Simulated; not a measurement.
**MnN: density, localisation and related maps**

Input

```
crystal:
  lattice:
    - [0.0, 2.029062013, 2.029062013]
    - [2.029062013, 0.0, 2.029062013]
    - [2.029062013, 2.029062013, 0.0]
  atoms:
    - { symbol: Mn, position: [0.0, 0.0, 0.0], spin: 2.58 }
    - { symbol: "N", position: [0.5, 0.5, 0.5] }
basis:
  ecutwfc: 420
kpoints:
  mp_grid: { grid: [18, 18, 18] }
hamiltonian:
  xc: pbesol
scf:
  occupations: { method: gaussian, width: 0.1 }
output:
  forces: true
  stress: true
  eigenvalues: true
  populations: true
  write_density: true
  write_potential: true
  elf: true
  volumetric_format: npy
magnetization:
  spin_polarized: true
relax:
  adjacent_minimum: "off"
  f_tol: 0.01
  max_steps: 60
  cell: { stress_tol: 0.1 }
```

Run with:

```sh
dft run input.yaml --threads 1 --pin off --max-ram 2560MiB --backend cpu --events-out ev --progress --plain --runs-dir out
```

Below, planes, directions and counts refer to the conventional cell (a = 4.04 Å, b = 4.04 Å, c = 4.04 Å, α = 90.00°, β = 90.00°, γ = 90.00°).

The fields are those of the run's last geometry, not of the input's.

Space group Fm-3m; spin-polarised.

Theory: DFT PBEsol, scalar-relativistic, plane waves, PAW.

The density is the valence pseudo-density of a PAW calculation; it isn't the true density close to the nuclei.

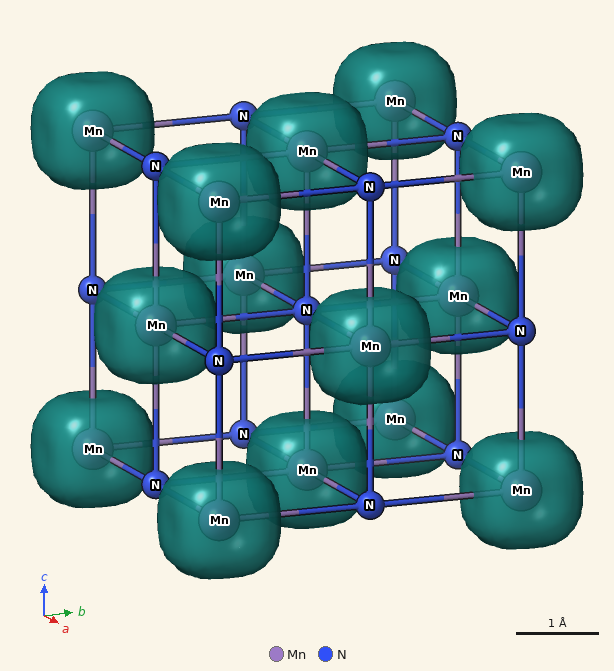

Figure 1. Isosurface of the spin density at +0.3 e/Å³ (teal), seen slightly off an axis. Sticks mark near contacts.

### Describe the spin distribution.

The largest spin moments sit on Mn: +2.3 μB (×4) in one cell of 8 atoms, with smaller moments on N (up to +0.06 μB): parallel main moments, as the calculation's own cell holds one site of this kind. The cell of the calculation (2 atoms) carries 2.6 μB of net spin moment.

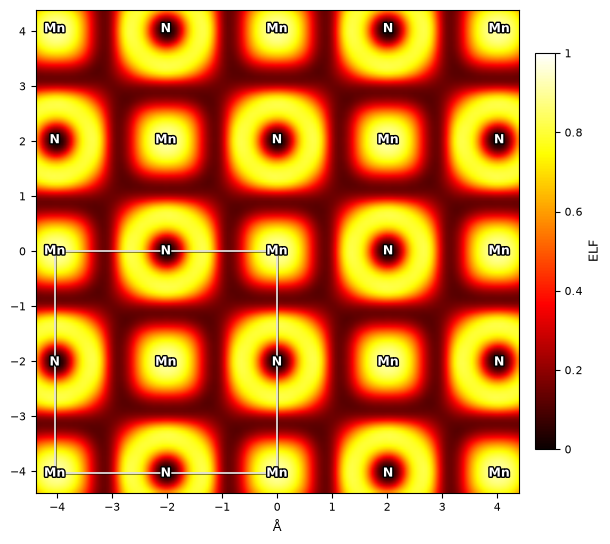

Figure 2. ELF on the (010) plane of the conventional cell.

### What does the map show?

Atoms in the plane: Mn and N.
Mn–N (2.02 Å): the ELF peaks at about 0.80 in the valence shell of N, 0.7 Å from its nucleus, and is about 0.25 at the midpoint; no localised pair shows between them.
The features right at Mn lie inside the PAW spheres, where the map follows smoothed inner orbitals and isn't to be read closely.

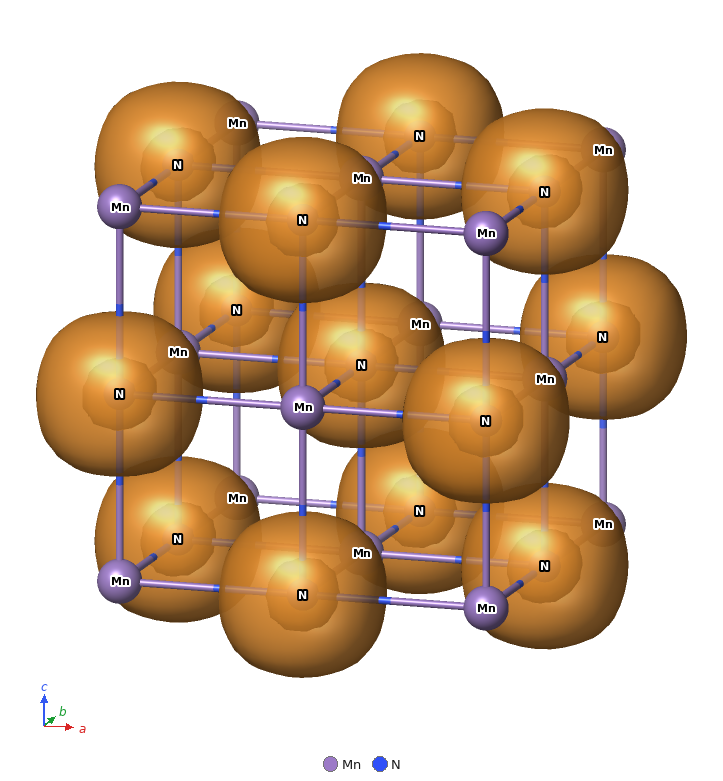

Figure 3. Isosurface of the ELF at 0.6 (orange), seen slightly off an axis. Only the valence region is drawn (cores and ρ < 0.01 e/Å³ removed). Sticks mark near contacts.

### What do the ELF domains correspond to?

The ELF exceeds this value in four regions wrapped around N (the valence shell of each), counted in one cell of 8 atoms. Any copies at cell faces, edges or corners count once.

### Metal or insulator at this level of theory?

It has no gap at the Fermi level in this calculation; for some compounds with open d or f shells that is a failure of the functional, or of the magnetic order tried, and not a property.

Run time: the PBEsol cell relaxation behind this (2 atoms in its input) needed 55 s on one thread of AMD EPYC 7R43 (Zen 3), with a peak memory of 0.45 GiB. The host was shared, so the time is rough. The program was a development build.
